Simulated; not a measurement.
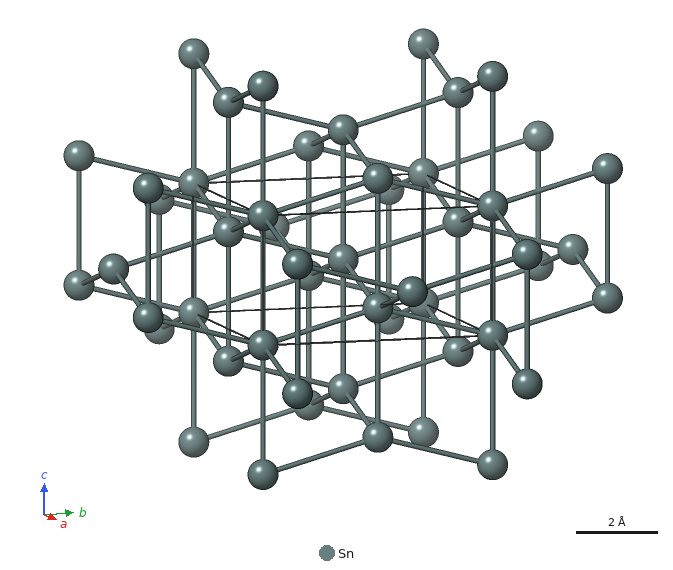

The image is a ball-and-stick drawing of a crystal, viewed slightly off an axis. The box is the conventional unit cell; atoms on or close to its faces, edges and corners are drawn wherever they repeat. The first bonded neighbours in the surrounding cells are also shown.

Sn, β-tin type, space group I4_1/amd (No. 141), a = 5.929 Å, b = 5.929 Å, c = 3.233 Å, α = 90.00°, β = 90.00°, γ = 90.00°. The structure comes from a structure listed in the Materials Project. Earlier steps of the study may have refined or changed the cell and positions. A calculation with the program used it as input.

This one geometry was computed with an electronic-structure code (DFT, plane waves, PAW) at four levels of theory: LDA, r2SCAN, PBE and PBE with spin-orbit coupling.

**Which level gives the highest pressure at this volume, and what does that say about its equilibrium volume?**

Highest: PBE (0.0 GPa) and PBE with spin-orbit coupling (0.0 GPa), which points to the largest equilibrium volume. Lowest, with the smallest volume: LDA (-4.0 GPa). Levels within 0.5 GPa of each other can't be told apart.

**How does the band gap change with the level of theory?**

All levels give a metal.

**Collect the results in a table.**

| level | cutoff (eV) | k-mesh of the run's cell | gap (eV) | pressure (GPa) |
| --- | --- | --- | --- | --- |
| LDA | 420 | 14×14×14 | metal | -4.0 |
| r2SCAN | 500 | 14×14×14 | metal | -1.5 |
| PBE | 420 | 14×14×14 | metal | 0.0 |
| PBE with spin-orbit coupling | 420 | 14×14×14 | metal | 0.0 |

Gaps are taken on the k-mesh, the band path or extra points of each run.

Wall time of the runs with 2 atoms in the input: PBE single point, 28 s; LDA single point, 54 s; r2SCAN single point, 94 s; PBE single point with spin-orbit coupling, 2.2 min. They ran on one thread of AMD EPYC 7R43 (Zen 3) or AMD EPYC 9R45 (Zen 5). Launch command: `dft run input.yaml --threads 1 --pin off --max-ram 2560MiB --backend cpu --events-out ev --progress --plain --runs-dir out`. Each time covers all that its run computed. The hosts were shared with other jobs. The program was a development build.
